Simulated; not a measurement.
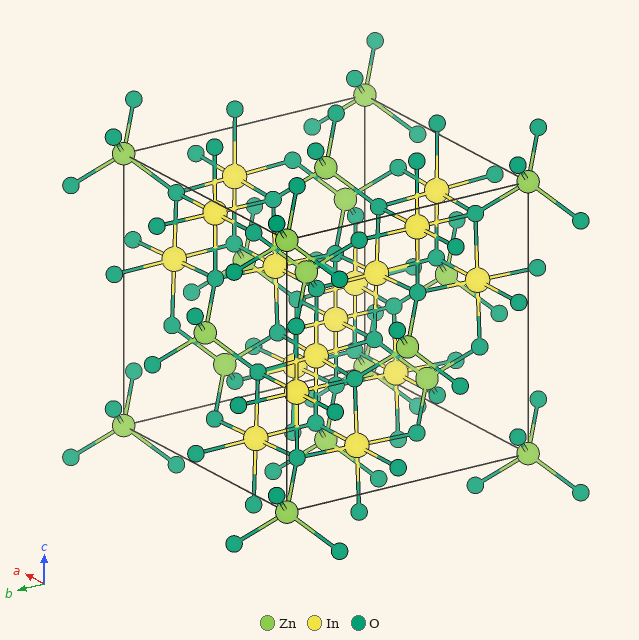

Ball-and-stick drawing of the structure, looking from a general direction. The conventional unit cell is drawn as a box. Some neighbours outside the box are added.

ZnIn₂O₄, space group Fd-3m (No. 227), a = 8.83 Å, b = 8.83 Å, c = 8.83 Å, α = 90.00°, β = 90.00°, γ = 90.00°.

The calculation used DFT r2SCAN, scalar-relativistic, plane waves, PAW, with a plane-wave cutoff of 500 eV, k-points about 0.21 Å⁻¹ apart, Gaussian smearing of 0.02 eV, no spin polarisation.

Question: What is the band gap, if any?

Answer: A semiconductor at this level, with a gap of 2.07 eV on the k-mesh (the true edges may lie between mesh points, so the gap can be somewhat smaller).

The initial geometry was a structure listed in the Materials Project. The cell was then strained or its atoms displaced on purpose. The atoms were relaxed in a fixed cell with DFT r2SCAN, scalar-relativistic, plane waves, PAW.

At this level of theory the run's own cell isn't at rest (compressed, at 5 GPa), so its distances can differ from those at equilibrium, the more so the softer the solid.

The r2SCAN relaxation behind this (14 atoms in its input) took 75 s of wall time on 4 threads of Intel Xeon at 2.5 GHz (Skylake/Cascade Lake), with a peak memory of 1.2 GiB. Command: `dft run input.yaml --threads 4 --pin off --max-ram 10240MiB --backend cpu --events-out ev --progress --plain --runs-dir out`. The host was shared with other jobs. The program was a development build.
